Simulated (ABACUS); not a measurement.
**A series of single points on CaSe**

System: CaSe (Fm-3m, 2 atoms in the cell).
Method: Kohn-Sham DFT of a periodic cell, PBE, PseudoDojo NC SR 0.4.1 PBE standard, no spin polarisation (ABACUS 3.10.1).

The 7 runs differ only in the geometry, by an even scaling of the cell at fixed fractional positions. The structure derives from an entry of the Crystallography Open Database.

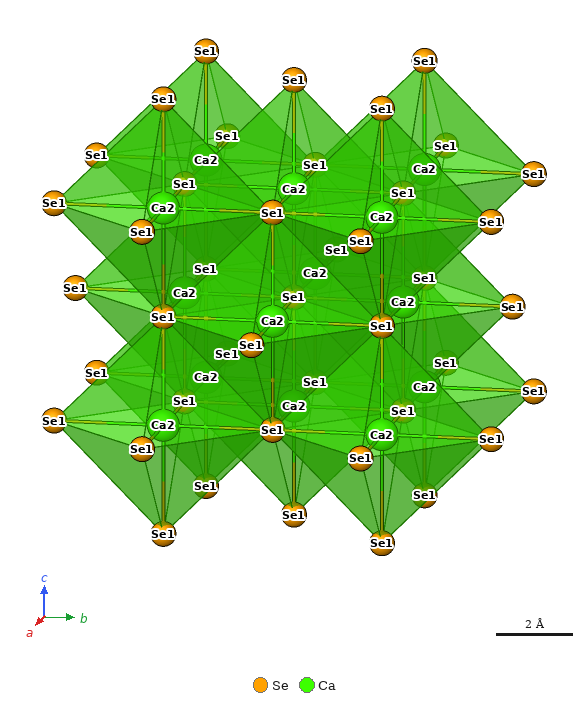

Figure 1. The structure of run 4 (polyhedral view of the cell 4 times as large as that of the calculation, set on its symmetry axes, seen slightly off an axis; polyhedra are completed across the faces of the cell; atoms are numbered from 1 in the order of the input).

### The input of run 4
```
INPUT_PARAMETERS
suffix              CaSe
calculation         scf
basis_type          pw
pseudo_dir          ./
symmetry            1
dft_functional      pbe
ecutwfc             87
pseudo_rcut         10
nspin               1
nbands              17
ks_solver           dav
smearing_method     fd
smearing_sigma      0.00367493
scf_thr             1e-08
scf_nmax            100
mixing_type         broyden
mixing_beta         0.7
cal_force           1
cal_stress          1
kpar                4
```

### File STRU of run 4
```
ATOMIC_SPECIES
Se 78.9710 Se.upf
Ca 40.0780 Ca.upf

LATTICE_CONSTANT
1.8897261246

LATTICE_VECTORS
0.0000000000 2.9560000000 2.9560000000
2.9560000000 0.0000000000 2.9560000000
2.9560000000 2.9560000000 0.0000000000

ATOMIC_POSITIONS
Direct

Se
0.0
1
0.5000000000 0.5000000000 0.5000000000 1 1 1

Ca
0.0
1
0.0000000000 0.0000000000 0.0000000000 1 1 1
```

### File KPT of run 4
```
K_POINTS
0
Gamma
8 8 8 0 0 0
```

Command:
```bash
OMP_NUM_THREADS=1 mpirun -np 4 abacus > log
```

Run 5 differs from it as follows:
```diff
-0.0000000000 2.9560000000 2.9560000000
-2.9560000000 0.0000000000 2.9560000000
-2.9560000000 2.9560000000 0.0000000000
+0.0000000000 2.9755767295 2.9755767295
+2.9755767295 0.0000000000 2.9755767295
+2.9755767295 2.9755767295 0.0000000000
```

### Results, with one run withheld

```csv
run,volume per atom (Å³),"free energy per atom, from the lowest run given (meV)",pressure (GPa),gap on the mesh (eV)
1,24.280,28.93,4.79,1.87
2,24.796,15.61,3.44,1.93
3,25.313,6.44,2.21,1.98
4,25.829,1.02,1.11,2.03
5,26.346,?,?,?
6,26.863,0.00,−0.78,2.12
7,27.379,3.80,−1.59,2.16
```

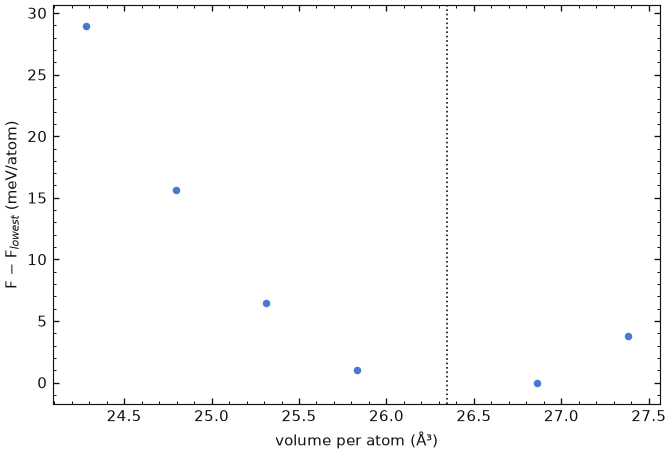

Figure 2. Free energy per atom of the runs given; the dotted line marks run 5.

Estimate the energy of run 5 from the others.

A cubic polynomial in V^(−2/3) (the Birch–Murnaghan form), fitted to the 6 runs given, misses them by at most 0.01 meV per atom. With x = V^(−2/3) − 0.11481 Å⁻², it reads F = 1.991 + 2921.4 x + 7.0102e+05 x² + 4.405e+05 x³ (meV per atom). At run 5 it gives −1.02 meV per atom, and the run itself gives −1.02. The slope of the fit gives a pressure −dF/dV of 0.14 GPa there, and the run prints 0.12 GPa. The fit has its minimum at 26.423 Å³ per atom, where V d²F/dV² gives 47.8 GPa: the bulk modulus at this level, since symmetry fixes the shape and the positions. The gap on the mesh goes, without turning, from 1.87 eV in run 1 to 2.16 eV in run 7; run 5 has 2.08 eV. These are gaps of this functional on this mesh, which can miss the band edges; they aren't the measured gap.

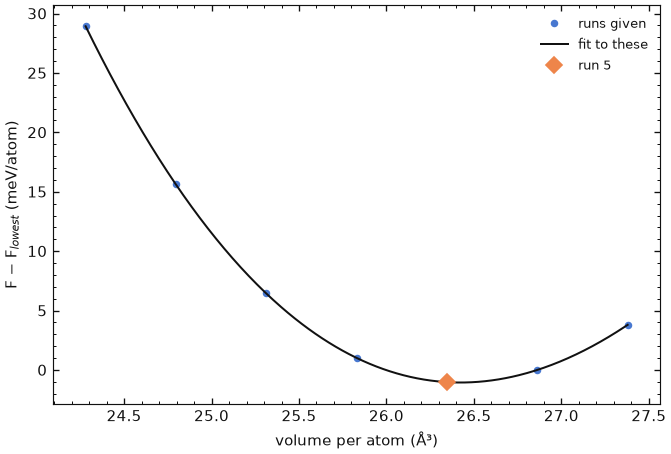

Figure 3. The fit and the withheld run.

### Some lines of the output (run 5)
```
[...]
                          Volume (Bohr^3) = 355.582
                             Volume (A^3) = 52.6918
 E_Fermi        0.5809456949         7.9041716797
 E_Fermi        0.5988249061         8.1474308275
 E_Fermi        0.5965149501         8.1160022631
 E_Fermi        0.5976955574         8.1320652506
 E_Fermi        0.5979741325         8.1358554581
 E_Fermi        0.5980860277         8.1373778708
 E_KS(sigma->0) -320.1955930560      -4356.4845400504
 E_Fermi        0.5980588776         8.1370084755
 final etot is -4356.4845401 eV
 EFERMI = 8.1370084755 eV
 TOTAL-PRESSURE: 1.212430 KBAR
 !FINAL_ETOT_IS -4356.4845400504254940 eV
```

Time and hardware: 7 timed runs behind this (PBE equation of state; inputs of 2 atoms) took 7 to 9.2 s of wall time each (median 7.7 s), on 4 MPI ranks of Intel Xeon 6975P-C (Granite Rapids). The hosts were shared with other jobs.
